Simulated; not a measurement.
**Run report: TaN, geometry relaxation (part 2 of 2)**

The same run, continued: TaN (Fm-3m, 2 atoms in the cell); DFT PBE, scalar-relativistic, plane waves, PAW, no spin polarisation; cutoff 420 eV, 16×16×16 k-mesh, Fermi–Dirac smearing of 0.15 eV. The structure derives from an entry of the Crystallography Open Database. It belongs to a series of runs on one base structure; here: cell and atoms relaxed tightly for response.

Geometry of the input (Å; fractional positions):
```
0.0000  2.2086  2.2086
2.2086  0.0000  2.2086
2.2086  2.2086  0.0000
Ta 0.5000  0.5000  0.5000
N  0.0000  0.0000  0.0000
```

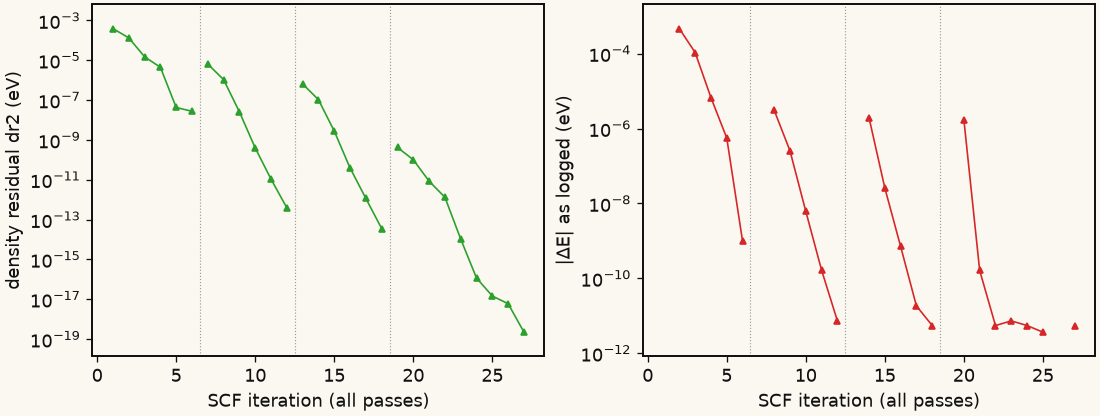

Fig. 1: Convergence of the self-consistent field: density residual dr2 and size of the energy change against the SCF iteration. The dotted lines part the SCF passes of the relaxation: geometry steps, rejected trials and re-solves on a re-selected basis. The passes take 6, 6, 6 and 9 iterations.

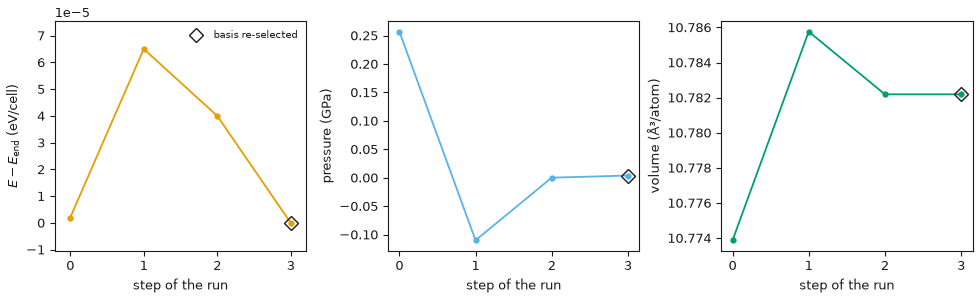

Fig. 2: Progress of the relaxation, step by step (the first geometry is step 0 here and step 1 in the log). The energy rises by next to nothing (0.0 meV per cell of the calculation) in 2 geometry steps. All forces vanish by symmetry, so only the cell relaxes. Pressure: 0.26 GPa at the start and 0.00 GPa at the end. The atoms keep their places relative to the cell (all moves are under 0.005 Å). The volume changes by +0.1 %, with a = b = c 4.417 → 4.418 Å (0.0 %). The space group stays Fm-3m (No. 225). A last SCF at the same geometry on a re-selected plane-wave basis shifts the energy by next to nothing (0.0 meV per cell of the calculation).

```
basis re-selected at this cell: Δ(F+E_penalty+E_count) = -4.056e-5 eV, ΔP = +0.004 GPa vs the last step (what re-selecting the basis moved, of the pressure what is left beyond the Pulay correction that the steps carried, after the strain that the cell walked since its last selection, with what the two solves' SCF thresholds leave and, on support functions, any second-order correction that the steps lacked; it is no measure of the basis error at this ecutwfc). This SCF's stress stands 3.84e-3 GPa from its target on what of the cell is left free (relax.cell.stress_tol is 1.00e-2 GPa) and its largest allowed force component is 7.26e-30 eV/Å (relax.f_tol is 1.00e-3 eV/Å): within both
SCF converged after 9 iterations
Free energy (F): -10317.948295 eV
Harris-Foulkes:  -10317.948295 eV  (|F-HF|=7.28e-12)
Internal energy: -10317.885325 eV  (E = F + TS)
E sigma→0 (E₀):  -10317.916810 eV
Entropy (-TS):   -0.062970 eV (-31.485 meV/atom)
Fermi energy:    21.376053 eV
--- Per-component energies (eV) ---
  E_band       = -49.405359
  E_kinetic    = 500.407007
  E_local      = -592.785402  (includes V_loc(G=0)·N_el)
  E_nonlocal   = 59.817795
  E_hartree    = 199.069889
  E_xc         = -279.942994
  E_vxc        = -282.403805  (∫ρ·V_xc dr)
  E_paw        = -8524.221162  (= ΣΔE_a)
  E_vpaw       = -132.580889  (= ΣTr[D̂ρ^β])
  E_aug_tail   = 0.000156  (compensation charges beyond the density's cutoff)
  E_ewald      = -1680.230615
  E_smearing   = -0.062970  (= −TS)
  E_closure    = 0.000000  (closes the sum)
  Σ components = -10317.948295   (vs F -10317.948295, Δ=0.00e0)
--- Forces (eV/Å), atoms counted from 1 ---
  atom   1  Ta     0.00000000    -0.00000000     0.00000000
  atom   2  N     -0.00000000     0.00000000     0.00000000
  max |Σ_I F_I| component: 1.52e-29 eV/Å
--- Stress (GPa, compression-positive) ---
        0.003842      -0.000000      -0.000000
       -0.000000       0.003842       0.000000
       -0.000000       0.000000       0.003842
  P = ⅓ Tr σ = 0.0038 GPa (0.038 kbar)
--- Band table (eV; the first three rows and the last of 145) ---
  k-point 0: bands = ["-48.1018", "-14.3557", "-14.3557", "-14.3557", "2.6480", "17.5912", "17.5912", "17.5912", "19.3236", "19.3236", "19.3236", "21.4613", "21.4613", "22.7625", "30.5521", "45.1775", "45.1775"]
  k-point 1: bands = ["-48.0998", "-14.3890", "-14.3588", "-14.3588", "2.7394", "17.0872", "17.2605", "17.2605", "19.4776", "19.4776", "19.5408", "21.8421", "21.8421", "23.0565", "30.8384", "43.6698", "44.4458"]
  k-point 2: bands = ["-48.0941", "-14.4825", "-14.3674", "-14.3674", "3.0038", "16.0621", "16.5707", "16.5707", "19.8389", "19.8389", "19.8640", "22.7716", "22.7716", "23.8032", "31.6316", "41.4582", "42.8298"]
  k-point 144: bands = ["-48.0317", "-14.8396", "-14.8396", "-14.6500", "4.5153", "14.0123", "14.6446", "14.6446", "21.1980", "21.1980", "24.8790", "25.3367", "25.8315", "31.1191", "33.1140", "33.1140", "36.3153"]
--- Relaxed structure (3 steps of the walk, 3 accepted, 1 SCFs on fresh bases) ---
  F+E_penalty+E_count = -10317.94829549 eV   max|allowed force component| = 7.264e-30 eV/Å   (the final SCF, on the basis selected at the relaxed cell)
  cell:  # Å, volume = 21.5644 Å³
    - [3.1672702248807984e-33, 2.2092034509899823, 2.2092034509899823]
    - [2.2092034509899823, 3.1018077250251905e-33, 2.2092034509899823]
    - [2.2092034509899823, 2.2092034509899823, 1.785150560957869e-33]
  atoms:
    - { symbol: Ta, position: [0.5, 0.5, 0.5] }
    - { symbol: N, position: [-1.6321618120230667e-37, 2.838542281810091e-37, 3.122396509934407e-37] }
```

Trajectory as extended XYZ (Å, eV, eV/Å), 4 frames, from step=1 to step=4:
```
2
Lattice="0.0000 2.2086 2.2086 2.2086 0.0000 2.2086 2.2086 2.2086 0.0000" Properties=species:S:1:pos:R:3:forces:R:3 step=1 energy=-10317.94829 pressure_GPa=0.26
Ta    2.2086    2.2086    2.2086    0.0000   0.0000   0.0000
N     0.0000    0.0000    0.0000    0.0000   0.0000   0.0000
2
Lattice="0.0000 2.2094 2.2094 2.2094 0.0000 2.2094 2.2094 2.2094 0.0000" Properties=species:S:1:pos:R:3:forces:R:3 step=2 energy=-10317.94823 pressure_GPa=-0.11
Ta    2.2094    2.2094    2.2094    0.0000   0.0000   0.0000
N     0.0000    0.0000    0.0000    0.0000   0.0000   0.0000
2
Lattice="0.0000 2.2092 2.2092 2.2092 0.0000 2.2092 2.2092 2.2092 0.0000" Properties=species:S:1:pos:R:3:forces:R:3 step=3 energy=-10317.94825 pressure_GPa=0.00
Ta    2.2092    2.2092    2.2092    0.0000   0.0000   0.0000
N     0.0000    0.0000    0.0000    0.0000   0.0000   0.0000
2
Lattice="0.0000 2.2092 2.2092 2.2092 0.0000 2.2092 2.2092 2.2092 0.0000" Properties=species:S:1:pos:R:3:forces:R:3 step=4 energy=-10317.94830 pressure_GPa=0.00
Ta    2.2092    2.2092    2.2092    0.0000   0.0000   0.0000
N     0.0000    0.0000    0.0000    0.0000   0.0000   0.0000
```

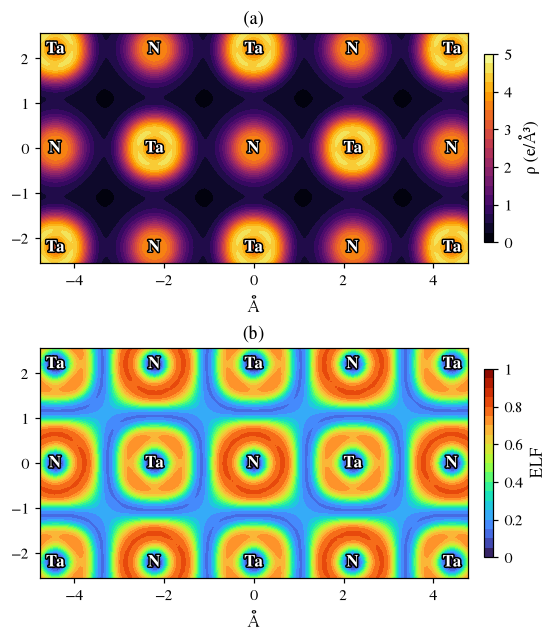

Fig. 3: (a) valence pseudo-density; (b) electron localisation function on the (001) plane of the conventional cell. The plane passes through Ta and N nuclei. Ta–N (2.21 Å): ρ is about 0.53 e/Å³ halfway; the ELF is about 0.15 at the midpoint (no shared pair; the contact is polar). Ta–Ta (3.12 Å): ρ at the midpoint is about 0.23 e/Å³; the ELF is about 0.20 at the midpoint (no localised pair between them). Away from the nuclei the density in this plane falls to 0.23 e/Å³ at its lowest. The strong features right at Ta lie inside the PAW spheres (semicore, d or f shells) and say nothing about bonding. The plotted fields are those of the smooth pseudo-waves, so they aren't physical inside the PAW spheres.

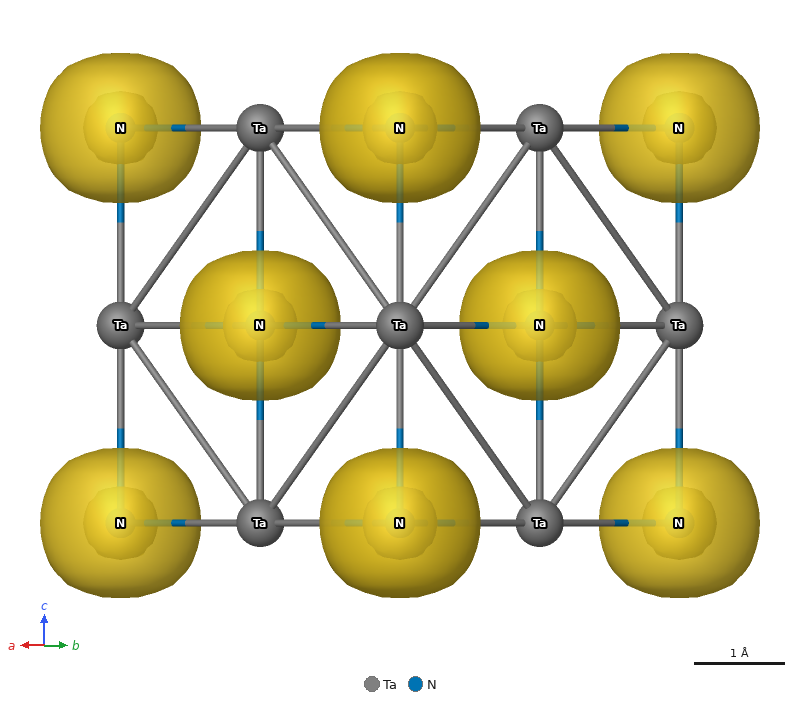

Fig. 4: Isosurface of the electron localisation function at 0.65 (yellow), seen along [110]. Core shells and regions of very low density are left out. Sticks mark near contacts. The outline is the cell set on symmetry axes. Along the contacts the grid gives the following. Ta–N (2.21 Å): the ELF is about 0.15 at the midpoint (no shared pair; the contact is polar). Ta–Ta (3.12 Å): the ELF is about 0.20 at the midpoint (no localised pair between them).

Time and hardware: a run of the PBE cell relaxation behind this (2 atoms in its input) took 41 s on one thread of Intel Xeon at 2.5 GHz (Skylake/Cascade Lake), with a peak memory of 0.38 GiB. Command: `dft run input.yaml --threads 1 --pin off --max-ram 3072MiB --backend cpu --events-out ev --progress --plain --runs-dir out`. The host was shared with other jobs. The program was a development build.
